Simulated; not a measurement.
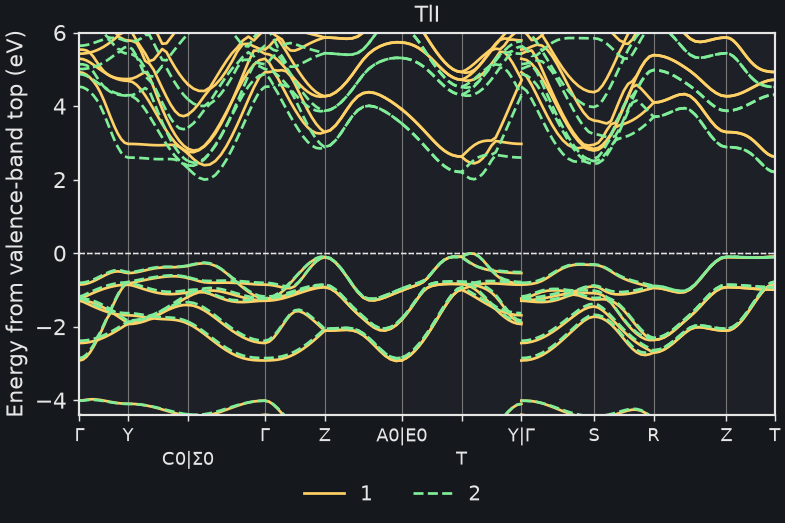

Band structures of TlI, space group Cmcm, 4 atoms in the cell, by two methods on the same cell. Each is counted from its own valence-band top.

### Which curve is which? The methods: r2SCAN, PBE+D3(BJ).

1 is r2SCAN; 2 is PBE+D3(BJ). r2SCAN gives a gap of 2.40 eV along the path and PBE+D3(BJ) gives a gap of 2.00 eV along the path.

Settings. r2SCAN: DFT r2SCAN, scalar-relativistic, plane waves, PAW, no spin polarisation, 6×6×6 k mesh, 500 eV cutoff. PBE+D3(BJ): DFT PBE+D3(BJ), scalar-relativistic, plane waves, PAW, no spin polarisation, 6×6×6 k mesh, 420 eV cutoff, Gaussian smearing of 0.02 eV.

Spin-orbit coupling is left out, which matters for Tl and I.

Of two timed runs behind this (inputs of 4 atoms), the shorter took 98 s of wall time and the longer 2.4 min, on one thread of Intel Xeon Platinum 8488C (Sapphire Rapids). The hosts were shared, so the times are rough. The program was a development build.
